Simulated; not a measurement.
BiTe: several calculations on one system

## 1. Vibrations

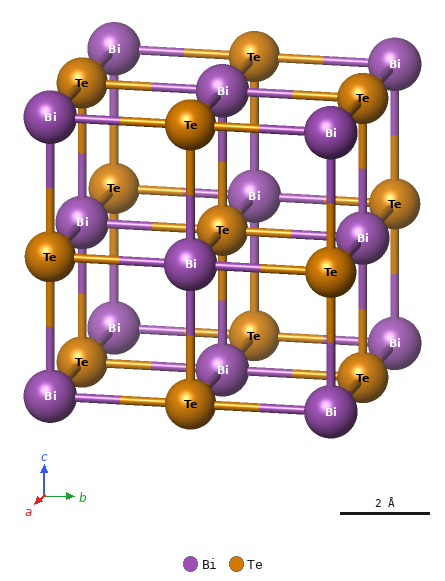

Lattice vibrations of crystalline BiTe, space group Fm-3m (No. 225), at the zone centre. A ball-and-stick model of the conventional cell (4 times the calculation's cell), seen slightly off an axis. Lengths and directions refer to the drawn axes.

Theory: DFT PBE, scalar-relativistic, plane waves, PAW.

The input:
```yaml
crystal:
  lattice:
    - [0.0, 3.2548796332, 3.2548796332]
    - [3.2548796332, 0.0, 3.2548796332]
    - [3.2548796332, 3.2548796332, 0.0]
  atoms:
    - { symbol: Bi, position: [0.0, 0.0, 0.0] }
    - { symbol: Te, position: [0.5, 0.5, 0.5] }
basis:
  ecutwfc: 420
kpoints:
  mp_grid: { grid: [12, 12, 12] }
hamiltonian:
  xc: pbe
scf:
  occupations: { method: fermi_dirac, width: 0.15 }
output:
  eigenvalues: true
phonons:
  method: dfpt
  eigenvectors: true
```

Run as
```bash
dft run input.yaml --threads 1 --pin off --max-ram 3072MiB --backend cpu --events-out ev --progress --plain --runs-dir out
```

The frequencies depend somewhat on the k-mesh and the smearing.

**Which optical modes does it have, at what frequencies, and is it stable there?**

The calculation's cell holds 2 atoms, so there are 3 optical modes, in 1 level. The optical modes span T₁u. No level is unstable.

```csv
level,symmetry,frequency (cm⁻¹),activity
1,T₁u,85,infrared-active
```

In this calculation the crystal has no gap, so free carriers would screen its infrared response.

The displacement patterns (one member of each degenerate set):

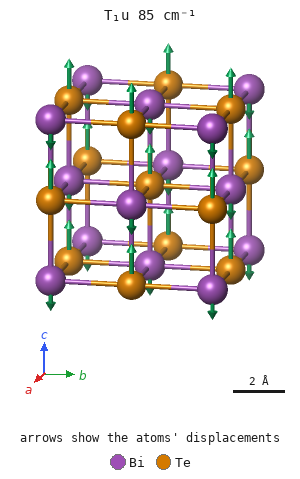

## 2. Vibrations

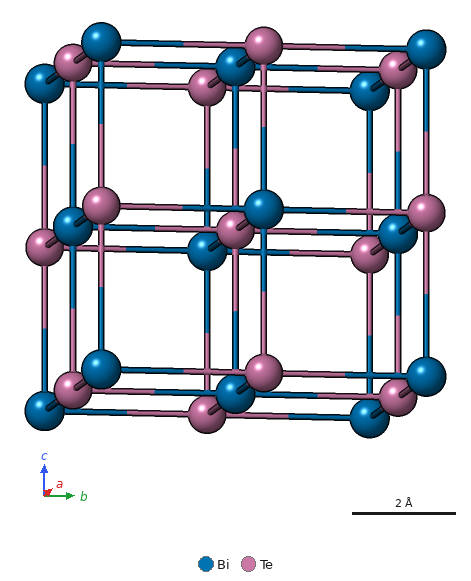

Phonons of a crystal of BiTe at 0.98 times its rest volume, space group Fm-3m (No. 225), at the zone centre. A ball-and-stick model of the conventional cell (4 times the calculation's cell), seen from a free direction. Lengths and directions refer to the drawn axes.

Method: DFT PBE, scalar-relativistic, plane waves, PAW.

The input:
```yaml
crystal:
  lattice:
    - [0.0, 3.2330341452, 3.2330341452]
    - [3.2330341452, 0.0, 3.2330341452]
    - [3.2330341452, 3.2330341452, 0.0]
  atoms:
    - { symbol: Bi, position: [0.0, 0.0, 0.0] }
    - { symbol: Te, position: [0.5, 0.5, 0.5] }
basis:
  ecutwfc: 420
kpoints:
  mp_grid: { grid: [12, 12, 12] }
hamiltonian:
  xc: pbe
scf:
  occupations: { method: fermi_dirac, width: 0.15 }
output:
  eigenvalues: true
phonons:
  method: dfpt
  eigenvectors: true
```

Launched with:
```bash
dft run input.yaml --threads 1 --pin off --max-ram 3072MiB --backend cpu --events-out ev --progress --plain --runs-dir out
```

The frequencies depend somewhat on the k-mesh and the smearing.

### Which optical modes does it have, at what frequencies, and is it stable there?

The calculation's cell holds 2 atoms, so there are 3 optical modes, in 1 level. The optical modes span T₁u. No level is unstable.

```
level  symmetry  frequency (cm⁻¹)         activity
    1       T₁u                91  infrared-active
```

In this calculation the crystal has no gap, so free carriers would screen its infrared response.

The modes drawn as arrows (one member of each degenerate set):

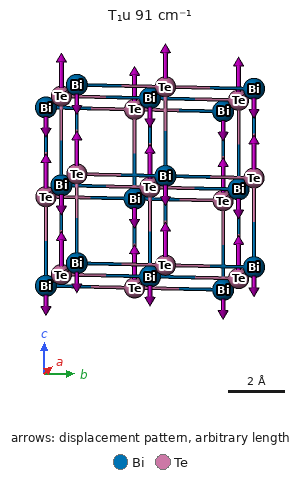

## 3. Softest mode

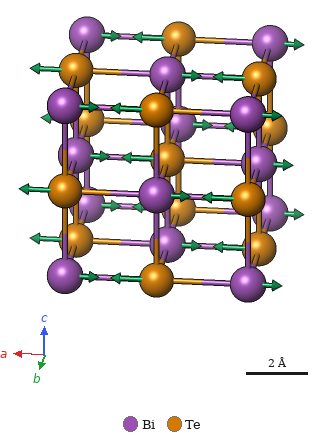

The lowest optical mode of crystalline BiTe relaxed at 15 GPa, space group Fm-3m (No. 225), at the zone centre. Displacements are drawn as green arrows; their common scale and sign are arbitrary. The picture is a ball-and-stick view of the conventional cell (4 times the calculation's cell), seen from a free direction. Lengths and directions refer to the drawn axes.

The calculation used DFT PBE, scalar-relativistic, plane waves, PAW.

Input file:
```yaml
crystal:
  lattice:
    - [0.0, 3.0420884745, 3.0420884745]
    - [3.0420884745, 0.0, 3.0420884745]
    - [3.0420884745, 3.0420884745, 0.0]
  atoms:
    - { symbol: Bi, position: [0.0, 0.0, 0.0] }
    - { symbol: Te, position: [0.5, 0.5, 0.5] }
basis:
  ecutwfc: 420
kpoints:
  mp_grid: { grid: [12, 12, 12] }
hamiltonian:
  xc: pbe
scf:
  occupations: { method: fermi_dirac, width: 0.15 }
output:
  eigenvalues: true
phonons:
  method: dfpt
  eigenvectors: true
```

Run as
```bash
dft run input.yaml --threads 1 --pin off --max-ram 3072MiB --backend cpu --events-out ev --progress --plain --runs-dir out
```

The frequencies depend somewhat on the k-mesh and the smearing.

### Is the structure stable against all modes at this point?

Yes: this softest mode has a real frequency, and so have all others here. That speaks for this wave vector alone: the rest of the zone isn't judged here. This is the T₁u mode (triply degenerate; one member of the set is drawn) at 146 cm⁻¹, the only optical level, infrared-active by symmetry. The Te sublattice moves against the Bi sublattice, along a; it stretches short Bi–Te bonds (3.04 Å); the kinetic energy is shared as Te 62 %, Bi 38 %. In this calculation the crystal has no gap, so free carriers would screen its infrared response.

## 4. Softest mode

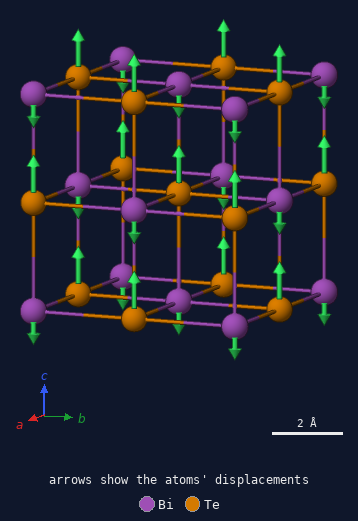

The lowest optical mode of a crystal of BiTe relaxed at 5 GPa, space group Fm-3m (No. 225), at the zone centre. The green arrows give the relative displacements of the atoms. A ball-and-stick model of the conventional cell (4 times the calculation's cell), seen slightly off an axis. Lengths and directions refer to the drawn axes.

Method: DFT PBE, scalar-relativistic, plane waves, PAW.

The input:
```yaml
crystal:
  lattice:
    - [0.0, 3.1606548273, 3.1606548273]
    - [3.1606548273, 0.0, 3.1606548273]
    - [3.1606548273, 3.1606548273, 0.0]
  atoms:
    - { symbol: Bi, position: [0.0, 0.0, 0.0] }
    - { symbol: Te, position: [0.5, 0.5, 0.5] }
basis:
  ecutwfc: 420
kpoints:
  mp_grid: { grid: [12, 12, 12] }
hamiltonian:
  xc: pbe
scf:
  occupations: { method: fermi_dirac, width: 0.15 }
output:
  eigenvalues: true
phonons:
  method: dfpt
  eigenvectors: true
```

Command:
```bash
dft run input.yaml --threads 1 --pin off --max-ram 3072MiB --backend cpu --events-out ev --progress --plain --runs-dir out
```

The frequencies depend somewhat on the k-mesh and the smearing.

Q: Is this crystal at a minimum with respect to the drawn distortion?

A: Yes: this softest mode has a real frequency, and so have all others here. That speaks for this wave vector alone: the rest of the zone isn't judged here. This is the T₁u mode (triply degenerate; one member of the set is drawn) at 3.35 THz, the only optical level, infrared-active by symmetry. The Te sublattice moves against the Bi sublattice, along c; it stretches short Bi–Te bonds (3.16 Å); the kinetic energy is shared as Te 62 %, Bi 38 %. In this calculation the crystal has no gap, so free carriers would screen its infrared response.

Cost: 4 timed runs behind this (PBE phonon) needed 27 to 38 s of wall time each, on one thread of Intel Xeon 6975P-C (Granite Rapids). The hosts were shared, so the times are rough. The program was a development build.
